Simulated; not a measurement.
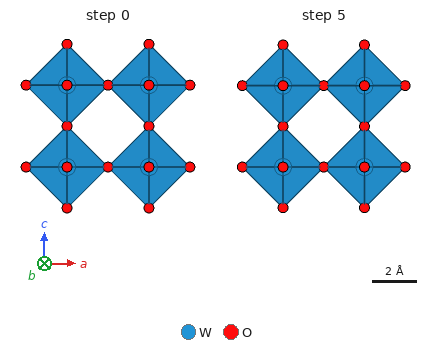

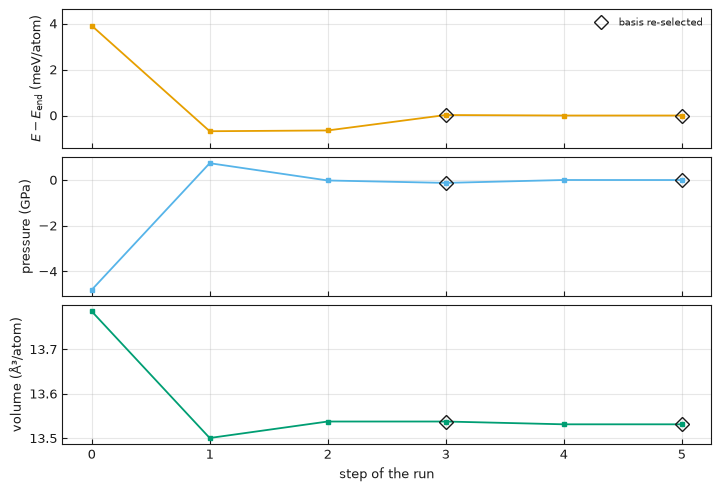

First and last geometry of a relaxation of a crystal of WO₃ (set up in Pm-3m), with the history of the run. The picture is a polyhedral view of the cell of the calculation, seen along the b axis.

The run lets cell and atoms move.

The calculation used an electronic-structure code, Kohn-Sham DFT of a periodic cell, PBE0, built-in PAW.

Input file:
```yaml
crystal:
  lattice:
    - [3.80620475, 0.0, 0.0]
    - [0.0, 3.80620475, 0.0]
    - [0.0, 0.0, 3.80620475]
  atoms:
    - { symbol: W, position: [0.0, 0.0, 0.0] }
    - { symbol: O, position: [0.5, 0.0, 0.0] }
    - { symbol: O, position: [0.0, 0.5, 0.0] }
    - { symbol: O, position: [0.0, 0.0, 0.5] }
hamiltonian:
  xc: pbe0
  pseudopotentials: { kind: paw }
kpoints:
  mp_grid: { grid: [4, 4, 4] }
scf:
  occupations: { method: fermi_dirac, width: 0.05 }
output:
  forces: true
  stress: true
  eigenvalues: true
  write_density: true
  write_potential: true
  elf: true
  volumetric_format: npy
relax:
  f_tol: 0.01
  max_steps: 40
  cell: { stress_tol: 0.05 }
```

Command:
```bash
dft run input.yaml --threads 2 --pin off --max-ram 5632MiB --backend cpu --events-out ev --progress --plain --runs-dir out
```

Read the history and describe the run.

It converged. No atom moves by more than 0.005 Å relative to the cell. The volume changes by −1.8 %, with a = b = c 3.806 → 3.783 Å (−0.6 %). Some distances before and after: O–W 1.903 → 1.891 Å. The space group stays Pm-3m (No. 221). After 3 accepted moves (5 points after the start) the energy has fallen by 3.9 meV per atom. All forces vanish by symmetry, so only the cell relaxes. Pressure: −4.81 GPa at the start and 0.00 GPa at the end. At 2 points the geometry stayed and the basis and grid were re-selected for the new cell (energy shift of 0.7 meV per atom at most each time). Cost: 3.9 min on 2 threads of Intel(R) Xeon(R) Processor @ 2.50GHz (Skylake/Cascade Lake), with other jobs on the host, peak memory 0.85 GiB.

| step | E − E(0), meV/atom | pressure, GPa | volume, Å³/atom | note |
| --- | --- | --- | --- | --- |
| 0 | 0.00 | -4.81 | 13.785 |  |
| 1 | -4.59 | 0.73 | 13.501 |  |
| 2 | -4.56 | -0.02 | 13.538 |  |
| 3 | -3.89 | -0.13 | 13.538 | same geometry, new basis |
| 4 | -3.91 | 0.00 | 13.531 |  |
| 5 | -3.91 | 0.00 | 13.531 | same geometry, new basis |
